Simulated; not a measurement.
## Run report: KLaMgWO6, band-structure calculation (part 2 of 2)

Continued. System: KLaMgWO6 (F-43m, 10 atoms in the cell). Method: DFT, PBE0, plane waves, PAW, no spin polarisation; cutoff 420 eV, 4×4×4 k-mesh, fixed occupations. The structure derives from a Materials Project entry. The geometry comes from this level: r2SCAN.

File bands.tsv
```
# k_distance	band_0	band_1	band_2	band_3	band_4	band_5	band_6	band_7	band_8	band_9	band_10	band_11	band_12	band_13	band_14	band_15	band_16	band_17	band_18	band_19	band_20	band_21	band_22	band_23	band_24	band_25	band_26	band_27	band_28	band_29	band_30	band_31	band_32	band_33	band_34	band_35	band_36	band_37	band_38	band_39	band_40	band_41	band_42	band_43	band_44	band_45
# fermi_ev = 8.234459
# lock_threshold_ev = 1e-6
# [0, 0, 0] at k_distance = 0.000000
# [-0.5, -0.5, 0] at k_distance = 0.795813
# [-0.375, -0.375, 0.25] at k_distance = 1.077176
# [-0.375, 0, 0.375] at k_distance = 1.564510
# [0, 0, 0.5] at k_distance = 2.051844
# [-0.5, -0.25, 0.25] at k_distance = 2.614569
# [0, 0.5, 0.5] at k_distance = 3.504315
# levels_relative_to = fermi_ev
# free_energy_ev = -23514.895636
# largest_residual_norms_ev = 6.671e-5 9.067e-5 2.060e-4 2.027e-4 2.033e-4 1.332e-4 1.348e-4 1.349e-4 8.468e-5 1.808e-4 5.676e-4 4.439e-4 5.066e-4 6.247e-4 6.249e-4 6.253e-4 2.628e-4 2.611e-4 2.689e-4 4.297e-4 4.419e-4 4.530e-4 2.069e-3 2.367e-3 1.577e-3 1.774e-3 1.749e-3 1.808e-3 1.846e-3 1.933e-3 2.184e-3 1.877e-3 1.306e-3 1.708e-3 1.372e-3 1.374e-3 1.376e-3 2.004e-3 2.086e-3 3.941e-3 1.687e-3 1.285e-3 1.473e-3 1.468e-3 2.053e-3 1.606e-3
0.000000	-77.901577	-76.583269	-41.502143	-41.502143	-41.502143	-40.753457	-40.753457	-40.753457	-33.352827	-29.066748	-19.328159	-18.341156	-18.341156	-17.715322	-17.715322	-17.715322	-15.981640	-15.981640	-15.981640	-11.456888	-11.456888	-11.456888	-5.955950	-4.532394	-4.532394	-4.270620	-4.270620	-4.270620	-3.146331	-3.146331	-3.146331	-1.389960	-1.389960	-1.389960	-0.514056	-0.514056	-0.514056	0.000000	0.000000	0.000000	5.069738	5.069738	5.069738	6.616584	6.616584	7.235841
0.795813	-77.901620	-76.583270	-41.502278	-41.502192	-41.502192	-40.754528	-40.753895	-40.753895	-33.343890	-29.060762	-19.470428	-18.705114	-18.307261	-18.086096	-18.086096	-17.718992	-15.427719	-15.427719	-15.242624	-11.278186	-11.278186	-11.154461	-6.226710	-5.293372	-4.541263	-4.297668	-4.297668	-4.052933	-3.173816	-3.173816	-2.550872	-2.169260	-2.134266	-1.647019	-1.647019	-1.500373	-1.500373	-0.859821	-0.859821	-0.052879	4.936569	6.378534	6.378534	7.116711	7.173136	7.173136
1.077176	-77.901608	-76.583267	-41.502251	-41.502159	-41.502141	-40.754394	-40.753923	-40.753890	-33.344046	-29.061008	-19.354291	-18.861658	-18.464945	-18.030301	-17.867439	-17.757933	-15.506126	-15.344823	-15.309147	-11.307327	-11.232118	-11.192531	-5.970450	-5.071965	-4.893733	-4.545621	-4.271497	-4.243339	-3.143424	-2.732046	-2.636034	-2.119017	-2.041249	-1.805231	-1.611786	-1.566088	-1.152125	-1.044901	-0.820834	-0.263574	5.255951	6.113952	6.175454	7.136359	7.164493	7.166016
1.564510	-77.901608	-76.583267	-41.502251	-41.502159	-41.502141	-40.754394	-40.753923	-40.753890	-33.344046	-29.061008	-19.354291	-18.861658	-18.464945	-18.030301	-17.867439	-17.757933	-15.506126	-15.344823	-15.309147	-11.307327	-11.232118	-11.192531	-5.970450	-5.071965	-4.893733	-4.545621	-4.271497	-4.243339	-3.143424	-2.732046	-2.636034	-2.119017	-2.041249	-1.805231	-1.611786	-1.566088	-1.152125	-1.044901	-0.820834	-0.263574	5.255951	6.113952	6.175454	7.136359	7.164493	7.166016
2.051844	-77.901603	-76.583271	-41.502135	-41.502077	-41.502077	-40.754164	-40.753923	-40.753923	-33.346035	-29.062706	-19.291113	-18.535409	-18.535409	-18.393499	-17.665516	-17.665516	-15.698037	-15.698037	-15.165165	-11.375437	-11.375437	-11.143120	-5.347142	-5.107223	-5.107223	-4.295570	-4.295570	-4.204600	-3.980872	-2.612956	-2.344101	-2.344101	-2.093811	-2.093811	-1.059572	-0.878231	-0.878231	-0.640006	-0.640006	-0.405808	5.577966	5.580846	5.580846	7.160847	7.160847	7.201509
2.614569	-77.901609	-76.583268	-41.502249	-41.502219	-41.502089	-40.754403	-40.753974	-40.753933	-33.343852	-29.060876	-19.308509	-18.971605	-18.410612	-18.057707	-17.858082	-17.747306	-15.430703	-15.370888	-15.329233	-11.281696	-11.226126	-11.210354	-5.923897	-5.067151	-4.846104	-4.836248	-4.208258	-4.143829	-3.175469	-2.690302	-2.631668	-2.091621	-1.892921	-1.878500	-1.581503	-1.543445	-1.276433	-1.253117	-0.646443	-0.423294	5.596840	5.635476	6.379054	7.141945	7.151329	7.171532
3.504315	-77.901620	-76.583270	-41.502278	-41.502192	-41.502192	-40.754528	-40.753895	-40.753895	-33.343890	-29.060762	-19.470428	-18.705114	-18.307261	-18.086096	-18.086096	-17.718992	-15.427719	-15.427719	-15.242624	-11.278186	-11.278186	-11.154461	-6.226710	-5.293372	-4.541263	-4.297668	-4.297668	-4.052933	-3.173816	-3.173816	-2.550872	-2.169260	-2.134266	-1.647019	-1.647019	-1.500373	-1.500373	-0.859821	-0.859821	-0.052880	4.936569	6.378534	6.378534	7.116711	7.173136	7.173136
```

File rho_z.tsv
```
# z_ang	rho[e/angstrom^3]
# format = dft-planar-average/11
# lattice	0.000000000	3.947650601	3.947650601
# lattice	3.947650601	0.000000000	3.947650601
# lattice	3.947650601	3.947650601	0.000000000
# sites	10
# site	19	5.921475902	5.921475902	5.921475902
# site	57	1.973825301	1.973825301	1.973825301
# site	12	0.000000000	0.000000000	0.000000000
# site	74	3.947650601	3.947650601	3.947650601
# site	8	2.036620641	3.947650601	3.947650601
# site	8	5.858680561	3.947650601	3.947650601
# site	8	3.947650601	3.947650601	5.858680561
# site	8	3.947650601	3.947650601	2.036620641
# site	8	3.947650601	2.036620641	3.947650601
# site	8	3.947650601	5.858680561	3.947650601
0.000000	5.815483e-1
0.139571	5.517124e-1
0.279141	4.736156e-1
0.418712	4.007895e-1
0.558282	3.799093e-1
0.697853	4.282987e-1
0.837423	5.383630e-1
0.976994	6.866528e-1
1.116564	8.380917e-1
1.256135	9.562794e-1
1.395705	1.016828e0
1.535276	1.011720e0
1.674846	9.463834e-1
1.814417	8.397641e-1
1.953987	7.239782e-1
2.093558	6.303634e-1
2.233128	5.698736e-1
2.372699	5.319787e-1
2.512269	5.031537e-1
2.651840	4.804307e-1
2.791411	4.677768e-1
2.930981	4.676122e-1
3.070552	4.783208e-1
3.210122	4.982202e-1
3.349693	5.339773e-1
3.489263	6.019750e-1
3.628834	7.121584e-1
3.768404	8.498519e-1
3.907975	9.787161e-1
4.047545	1.060360e0
4.187116	1.069958e0
4.326686	1.001460e0
4.466257	8.674071e-1
4.605827	6.964206e-1
4.745398	5.279595e-1
4.884968	4.017373e-1
5.024539	3.458263e-1
5.164109	3.686771e-1
5.303680	4.500624e-1
5.443250	5.396037e-1
```

File v_z.tsv
```
# z_ang	v_es[eV]	v_tot[eV]
# format = dft-planar-average/11
# xc	pbe0
# density_cutoff_ev	1680
# datasets	K=:simpson_from_first_knot:soft:fock:shift=0	La=:simpson_from_first_knot:soft:fock:shift=0	Mg=:simpson_from_first_knot:soft:fock:shift=0	W=:simpson_from_first_knot:soft:fock:shift=0	O=:simpson_from_first_knot:soft:fock:shift=0
# lattice	0.000000000	3.947650601	3.947650601
# lattice	3.947650601	0.000000000	3.947650601
# lattice	3.947650601	3.947650601	0.000000000
# sites	10
# site	19	5.921475902	5.921475902	5.921475902
# site	57	1.973825301	1.973825301	1.973825301
# site	12	0.000000000	0.000000000	0.000000000
# site	74	3.947650601	3.947650601	3.947650601
# site	8	2.036620641	3.947650601	3.947650601
# site	8	5.858680561	3.947650601	3.947650601
# site	8	3.947650601	3.947650601	5.858680561
# site	8	3.947650601	3.947650601	2.036620641
# site	8	3.947650601	2.036620641	3.947650601
# site	8	3.947650601	5.858680561	3.947650601
0.000000	8.293209e0	2.072597e0
0.139571	7.999669e0	1.604294e0
0.279141	7.749198e0	9.807933e-1
0.418712	7.464903e0	2.193499e-1
0.558282	6.990174e0	-7.830225e-1
0.697853	5.849418e0	-2.520003e0
0.837423	4.250137e0	-4.721417e0
0.976994	2.709163e0	-6.789251e0
1.116564	1.389853e0	-8.533966e0
1.256135	3.831133e-1	-9.840438e0
1.395705	-2.219401e-1	-1.060052e1
1.535276	-4.040328e-1	-1.079503e1
1.674846	-1.834111e-1	-1.046303e1
1.814417	3.813780e-1	-9.681797e0
1.953987	1.235820e0	-8.512882e0
2.093558	2.380712e0	-6.979943e0
2.233128	3.597280e0	-5.339225e0
2.372699	4.343144e0	-4.165681e0
2.512269	4.686268e0	-3.440194e0
2.651840	5.007152e0	-2.839507e0
2.791411	5.324770e0	-2.376483e0
2.930981	5.701443e0	-1.998463e0
3.070552	6.087780e0	-1.764455e0
3.210122	6.432468e0	-1.715281e0
3.349693	6.270880e0	-2.262226e0
3.489263	5.470390e0	-3.475817e0
3.628834	4.542385e0	-4.798839e0
3.768404	3.727555e0	-5.954812e0
3.907975	3.084649e0	-6.852402e0
4.047545	2.753661e0	-7.320341e0
4.187116	2.882380e0	-7.188184e0
4.326686	3.535795e0	-6.365022e0
4.466257	4.655181e0	-4.904957e0
4.605827	6.061523e0	-3.030249e0
4.745398	7.572779e0	-9.576478e-1
4.884968	8.962008e0	1.032389e0
5.024539	9.689301e0	2.313825e0
5.164109	9.578137e0	2.696194e0
5.303680	9.169174e0	2.695332e0
5.443250	8.704012e0	2.458249e0
```

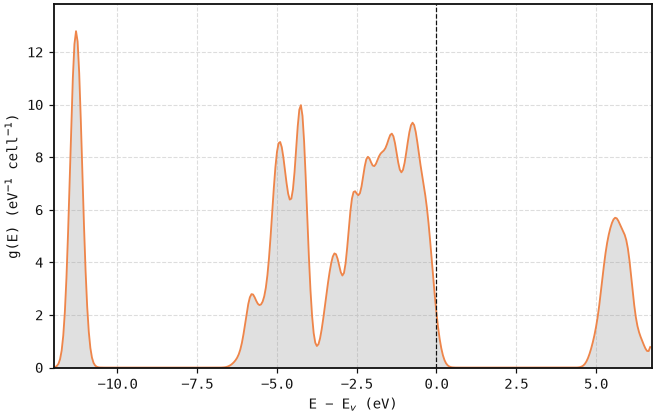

Figure 1. Density of states (the curve is built from the levels of the k mesh with Gaussians 0.4 eV wide, which also blur the band edges), with energies from the valence-band top. There is a gap of 4.94 eV on the k-point mesh. Small ripples come from the finite k-point mesh.

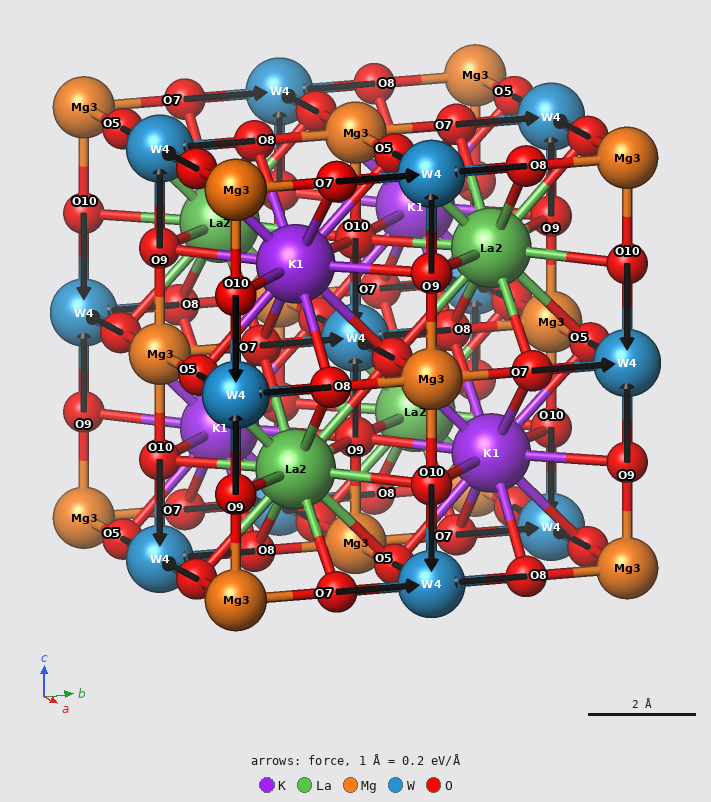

Figure 2. Forces on the atoms as black arrows (ball-and-stick view of the cell 4 times as large as that of the calculation, set on its symmetry axes, seen slightly off an axis; atoms are numbered from 1 in the order of the input). The largest act on all 6 O atoms (0.34 eV/Å). The geometry is not a stationary point of this energy.

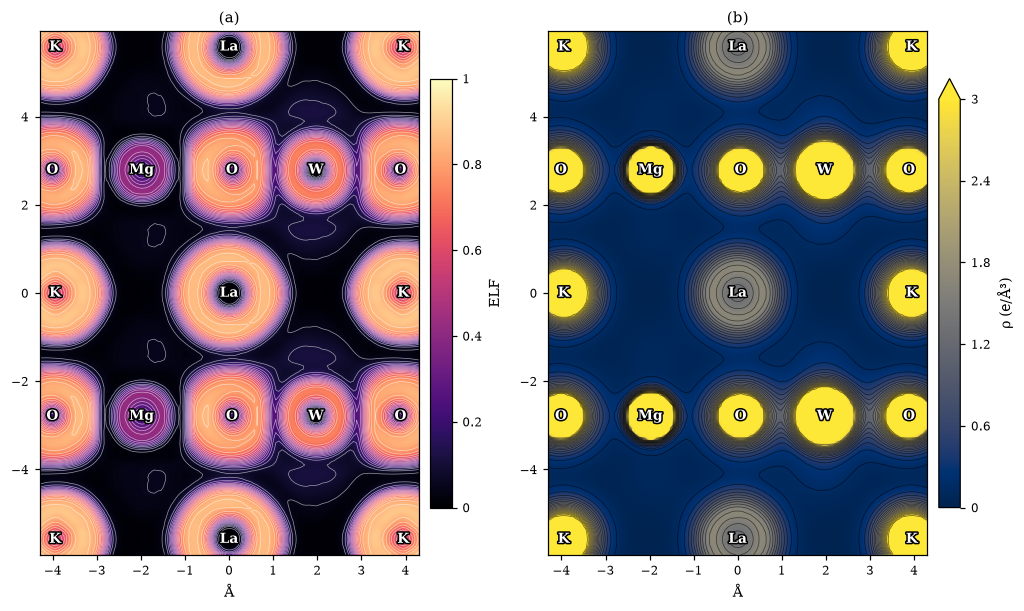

Figure 3. (a) ELF; (b) valence electron density on the (101) plane of the conventional cell. W–O (1.91 Å): the density is about 1.1 e/Å³ at the midpoint; the ELF peaks at about 0.80 in the valence shell of O, 0.6 Å from its nucleus, and drops to about 0.25 between the two atoms. Mg–O (2.04 Å): ρ is about 0.36 e/Å³ halfway; the ELF is about 0.30 at the midpoint. K–O (2.79 Å): ρ at the midpoint is about 0.11 e/Å³; the ELF is about 0.05 at the midpoint, as expected for two separate closed shells. La–O (2.79 Å): ρ at the midpoint is about 0.2 e/Å³; the ELF is about 0.10 at the midpoint, as expected for two separate closed shells. Away from the nuclei the density in this plane falls to 0.03 e/Å³ at its lowest. The strong features right at K, La and W lie inside the PAW spheres (semicore, d or f shells) and say nothing about bonding. The plotted fields are those of the smooth pseudo-waves, so they aren't physical inside the PAW spheres.

This output came from the following input.

Input file
```yaml
crystal:
  lattice:
    - [0.0, 3.9476506011, 3.9476506011]
    - [3.9476506011, 0.0, 3.9476506011]
    - [3.9476506011, 3.9476506011, 0.0]
  atoms:
    - { symbol: K, position: [0.75, 0.75, 0.75] }
    - { symbol: La, position: [0.25, 0.25, 0.25] }
    - { symbol: Mg, position: [0.0, 0.0, 0.0] }
    - { symbol: W, position: [0.5, 0.5, 0.5] }
    - { symbol: O, position: [0.7420464921, 0.2579535079, 0.2579535079] }
    - { symbol: O, position: [0.2579535079, 0.7420464921, 0.7420464921] }
    - { symbol: O, position: [0.7420464921, 0.7420464921, 0.2579535079] }
    - { symbol: O, position: [0.2579535079, 0.2579535079, 0.7420464921] }
    - { symbol: O, position: [0.2579535079, 0.7420464921, 0.2579535079] }
    - { symbol: O, position: [0.7420464921, 0.2579535079, 0.7420464921] }
kpoints:
  mp_grid: { grid: [4, 4, 4] }
  band_path:
    path:
      - [0.0, 0.0, 0.0]
      - [-0.5, -0.5, 0.0]
      - [-0.375, -0.375, 0.25]
      - [-0.375, 0.0, 0.375]
      - [0.0, 0.0, 0.5]
      - [-0.5, -0.25, 0.25]
      - [0.0, 0.5, 0.5]
    npoints: 1
hamiltonian:
  xc: pbe0
scf:
  occupations: { method: fixed }
  n_extra_bands: 6
output:
  forces: true
  stress: true
  eigenvalues: true
  write_density: true
  write_potential: true
  elf: true
  volumetric_format: npy
```

Run as:
```bash
dft run input.yaml --threads 8 --pin off --max-ram 11059MiB --backend cpu --events-out ev --progress --plain --runs-dir out
```

Results in brief

- outcome: converged
- space group (tolerance 0.01 Å): F-43m (216)
- electrons treated: 80
- free energy: −23514.8956 eV
- Fermi energy: 8.234 eV
- gap on the k-point mesh: 4.94 eV
- pressure: −1.40 GPa
- largest force (length of the vector): 0.337 eV/Å
- hardware: 8 threads of Arm Neoverse V2, 24 GiB of memory available, shared host
- wall time: 52 s (CPU time 5.7 min)
- peak memory: 2.4 GiB

Notes

Warnings of the run: the exchange loop's threshold is looser than advised for the stress; the SCF threshold is looser than advised for the printed stress. Spin–orbit coupling is left out, which matters for W.
